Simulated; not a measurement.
# Calculations on Be$_{3}$N$_{2}$

Part 1: Vibrations

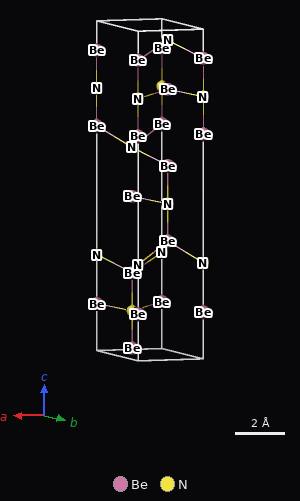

Normal modes of solid Be₃N₂ relaxed at 25 GPa, space group R3m (No. 160), at the zone centre. Style: ball-and-stick. Shown: the conventional cell (3 times the calculation's cell), from a free direction. Lengths and directions refer to the drawn axes.

Level of theory: DFT PBEsol, scalar-relativistic, plane waves, PAW.

Input file:
```yaml
crystal:
  lattice:
    - [1.3755977346, 0.7942017224, 4.6734168655]
    - [-1.3755977346, 0.7942017224, 4.6734168655]
    - [0.0, -1.5884034448, 4.6734168655]
  atoms:
    - { symbol: Be, position: [0.8576492226, 0.8576492226, 0.8576492226] }
    - { symbol: Be, position: [0.3183579864, 0.3183579864, 0.3183579864] }
    - { symbol: Be, position: [0.0887616905, 0.0887616905, 0.0887616905] }
    - { symbol: "N", position: [0.2046152511, 0.2046152511, 0.2046152511] }
    - { symbol: "N", position: [0.7087158493, 0.7087158493, 0.7087158493] }
basis:
  ecutwfc: 420
kpoints:
  mp_grid: { grid: [9, 9, 9] }
hamiltonian:
  xc: pbesol
scf:
  occupations: { method: fixed }
output:
  eigenvalues: true
phonons:
  method: dfpt
  dielectric: true
  rigid_motions: translations
  eigenvectors: true
```

Frequencies are those without the non-analytic (LO–TO) term.

Give the spectrum at this point.

Answer. The calculation's cell holds 5 atoms, so there are 12 optical modes, in 8 levels. The optical modes span 4E + 4A₁. No level is unstable.

```tsv
level	symmetry	frequency (cm⁻¹)	activity
1	E	369	infrared- and Raman-active
2	A₁	445	infrared- and Raman-active
3	E	565	infrared- and Raman-active
4	E	708	infrared- and Raman-active
5	A₁	773	infrared- and Raman-active
6	A₁	968	infrared- and Raman-active
7	A₁	1032	infrared- and Raman-active
8	E	1054	infrared- and Raman-active
```

The modes drawn as arrows (one member of each degenerate set), 6 of the levels:

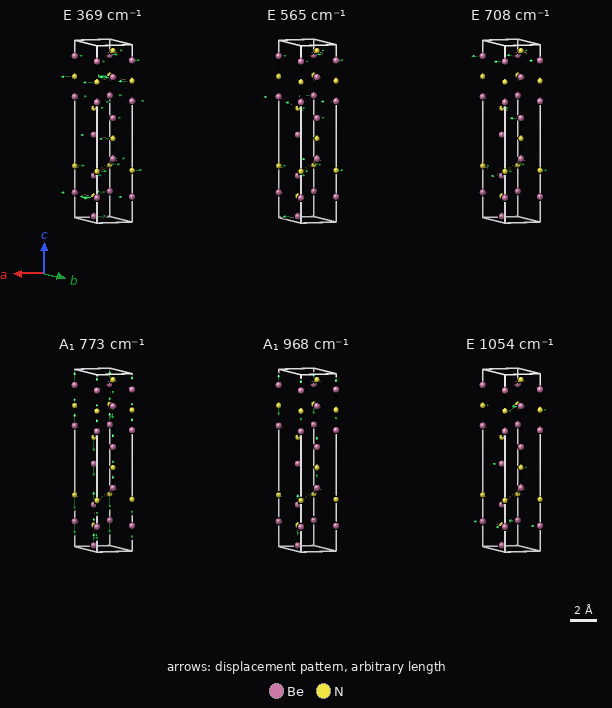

Part 2: Vibrations

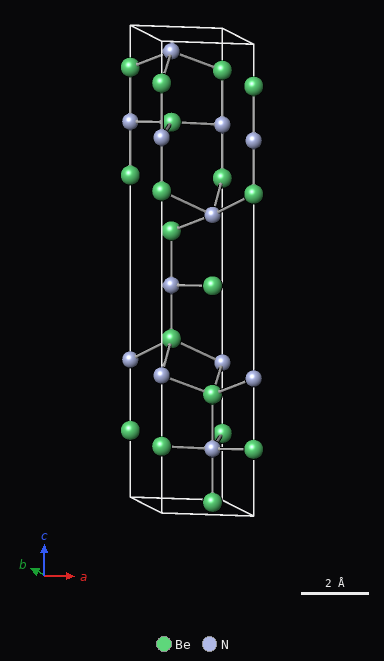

Normal modes of solid Be3N2 at 0.98 times its rest volume, at the zone centre. A ball-and-stick model of the conventional cell (3 times the calculation's cell), seen slightly off an axis. Lengths and directions refer to the drawn axes.

Method: DFT PBEsol, scalar-relativistic, plane waves, PAW.

The input:
```yaml
crystal:
  lattice:
    - [1.4087787072, 0.8133587658, 4.8146516981]
    - [-1.4087787072, 0.8133587658, 4.8146516981]
    - [0.0, -1.6267175316, 4.8146516981]
  atoms:
    - { symbol: Be, position: [0.8586572046, 0.8586572046, 0.8586572046] }
    - { symbol: Be, position: [0.3177826205, 0.3177826205, 0.3177826205] }
    - { symbol: Be, position: [0.0888684813, 0.0888684813, 0.0888684813] }
    - { symbol: "N", position: [0.2042684858, 0.2042684858, 0.2042684858] }
    - { symbol: "N", position: [0.7085232078, 0.7085232078, 0.7085232078] }
basis:
  ecutwfc: 420
kpoints:
  mp_grid: { grid: [9, 9, 9] }
hamiltonian:
  xc: pbesol
scf:
  occupations: { method: fixed }
output:
  eigenvalues: true
phonons:
  method: dfpt
  dielectric: true
  rigid_motions: translations
  eigenvectors: true
```

Frequencies are those without the non-analytic (LO–TO) term.

Q: List the optical modes.

A: The calculation's cell holds 5 atoms, so there are 12 optical modes, in 8 levels. The optical modes span 4E + 4A₁. No level is unstable.

```json
{"level": "1", "symmetry": "E", "frequency (cm⁻¹)": "358", "activity": "infrared- and Raman-active"}
{"level": "2", "symmetry": "A₁", "frequency (cm⁻¹)": "410", "activity": "infrared- and Raman-active"}
{"level": "3", "symmetry": "E", "frequency (cm⁻¹)": "491", "activity": "infrared- and Raman-active"}
{"level": "4", "symmetry": "E", "frequency (cm⁻¹)": "618", "activity": "infrared- and Raman-active"}
{"level": "5", "symmetry": "A₁", "frequency (cm⁻¹)": "720", "activity": "infrared- and Raman-active"}
{"level": "6", "symmetry": "A₁", "frequency (cm⁻¹)": "866", "activity": "infrared- and Raman-active"}
{"level": "7", "symmetry": "A₁", "frequency (cm⁻¹)": "948", "activity": "infrared- and Raman-active"}
{"level": "8", "symmetry": "E", "frequency (cm⁻¹)": "962", "activity": "infrared- and Raman-active"}
```

The displacement patterns (one member of each degenerate set), 6 of the levels:

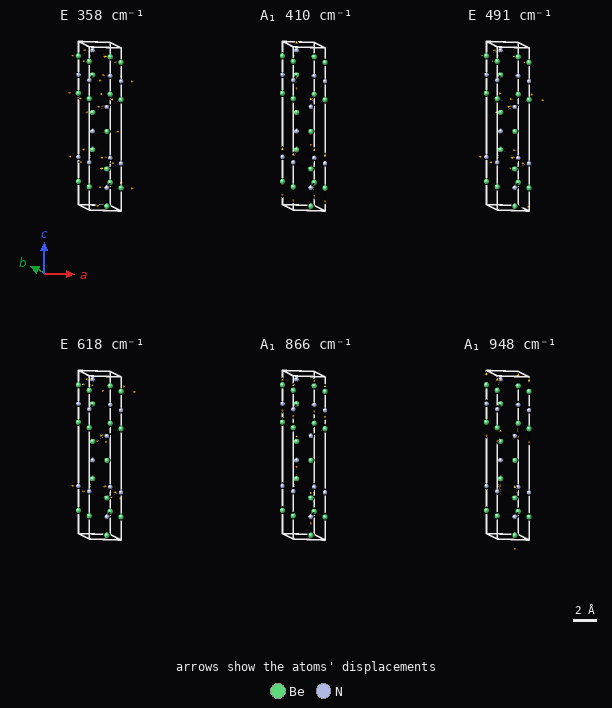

Part 3: One mode

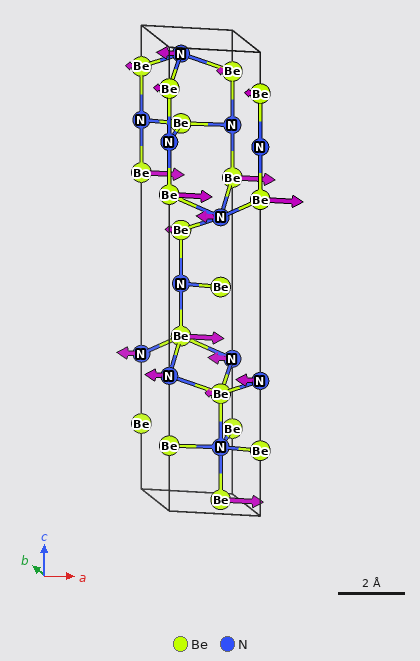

One vibrational mode of a crystal of Be$_{3}$N$_{2}$ at the zone centre. The purple arrows are the displacements of the atoms (eigenvector over the root of the mass), of arbitrary overall length and sign. Style: ball-and-stick. Shown: the conventional cell (3 times the calculation's cell), slightly off an axis. Lengths and directions refer to the drawn axes.

The calculation used DFT PBEsol, scalar-relativistic, plane waves, PAW.

Input file:
```yaml
crystal:
  lattice:
    - [1.4175458648, 0.8184204866, 4.8523276443]
    - [-1.4175458648, 0.8184204866, 4.8523276443]
    - [0.0, -1.6368409733, 4.8523276443]
  atoms:
    - { symbol: Be, position: [0.8589138259, 0.8589138259, 0.8589138259] }
    - { symbol: Be, position: [0.317645775, 0.317645775, 0.317645775] }
    - { symbol: Be, position: [0.0888920371, 0.0888920371, 0.0888920371] }
    - { symbol: "N", position: [0.2041814104, 0.2041814104, 0.2041814104] }
    - { symbol: "N", position: [0.7084669516, 0.7084669516, 0.7084669516] }
basis:
  ecutwfc: 420
kpoints:
  mp_grid: { grid: [9, 9, 9] }
hamiltonian:
  xc: pbesol
scf:
  occupations: { method: fixed }
output:
  eigenvalues: true
phonons:
  method: dfpt
  dielectric: true
  rigid_motions: translations
  eigenvectors: true
```

Frequencies are those without the non-analytic (LO–TO) term.

What mode is this, and where does it lie in the spectrum?

Answer. This is the E mode (doubly degenerate; one member of the set is drawn) at 471 cm⁻¹, optical level 3 of 8, counted from below, infrared- and Raman-active by symmetry. All motion is along a; the kinetic energy is shared as Be 72 %, N 28 %. Its infrared intensity is 27 (D/Å)²/amu for the set.

Part 4: Softest mode

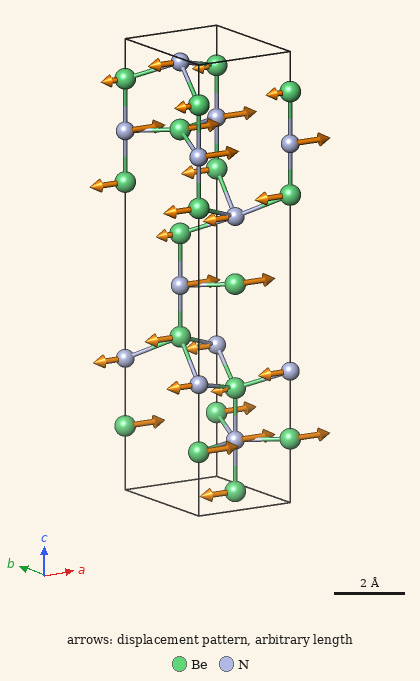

The lowest optical mode of crystalline Be₃N₂ relaxed at 8 GPa, space group R3m (No. 160), at the zone centre. The orange arrows give the relative displacements of the atoms. Style: ball-and-stick. Shown: the conventional cell (3 times the calculation's cell), from a free direction. Lengths and directions refer to the drawn axes.

All numbers below come from an electronic-structure code, DFT PBEsol, scalar-relativistic, plane waves, PAW. (plane-wave cutoff 420 eV; k-point mesh 9 × 9 × 9; occupations fixed; target pressure 8 GPa; no spin polarisation)

Frequencies are those without the non-analytic (LO–TO) term.

Is this crystal at a minimum with respect to the drawn distortion?

Answer. Yes: this softest mode has a real frequency, and so have all others here. That speaks for this wave vector alone: the rest of the zone isn't judged here. This is the E mode (doubly degenerate; one member of the set is drawn) at 10.8 THz, the lowest optical level, infrared- and Raman-active by symmetry. All motion is along a; it mainly bends the Be–N bonds; the kinetic energy is shared as N 57 %, Be 43 %. Its infrared intensity is 0.42 (D/Å)²/amu for the set.

Part 5: Softest mode

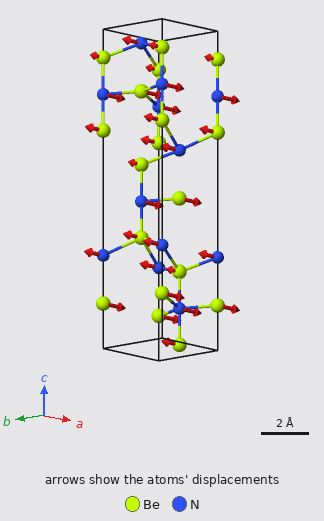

The lowest optical mode of solid Be3N2 at 1.02 times its rest volume, space group R3m (No. 160), at the zone centre. Displacements are drawn as red arrows; their common scale and sign are arbitrary. Style: ball-and-stick. Shown: the conventional cell (3 times the calculation's cell), from a free direction. Lengths and directions refer to the drawn axes.

The calculation used DFT PBEsol, scalar-relativistic, plane waves, PAW.

Input
```yaml
crystal:
  lattice:
    - [1.4261225851, 0.8233722584, 4.8900220028]
    - [-1.4261225851, 0.8233722584, 4.8900220028]
    - [0.0, -1.6467445168, 4.8900220028]
  atoms:
    - { symbol: Be, position: [0.8591763251, 0.8591763251, 0.8591763251] }
    - { symbol: Be, position: [0.3175093932, 0.3175093932, 0.3175093932] }
    - { symbol: Be, position: [0.0889098129, 0.0889098129, 0.0889098129] }
    - { symbol: "N", position: [0.2041000954, 0.2041000954, 0.2041000954] }
    - { symbol: "N", position: [0.7084043733, 0.7084043733, 0.7084043733] }
basis:
  ecutwfc: 420
kpoints:
  mp_grid: { grid: [9, 9, 9] }
hamiltonian:
  xc: pbesol
scf:
  occupations: { method: fixed }
output:
  eigenvalues: true
phonons:
  method: dfpt
  dielectric: true
  rigid_motions: translations
  eigenvectors: true
```

Frequencies are those without the non-analytic (LO–TO) term.

Is this crystal at a minimum with respect to the drawn distortion?

Yes: this softest mode has a real frequency, and so have all others here. That speaks for this wave vector alone: the rest of the zone isn't judged here. This is the E mode (doubly degenerate; one member of the set is drawn) at 10.5 THz, the lowest optical level, infrared- and Raman-active by symmetry. All motion is along a; it mainly bends the Be–N bonds; the kinetic energy is shared as N 60 %, Be 40 %. Its infrared intensity is 0.032 (D/Å)²/amu for the set.

Run times: 5 timed runs behind this (PBEsol phonon) needed 2.5 to 3.2 min of wall time each (median 2.9 min), on one thread (processor not recorded). The program was a development build.
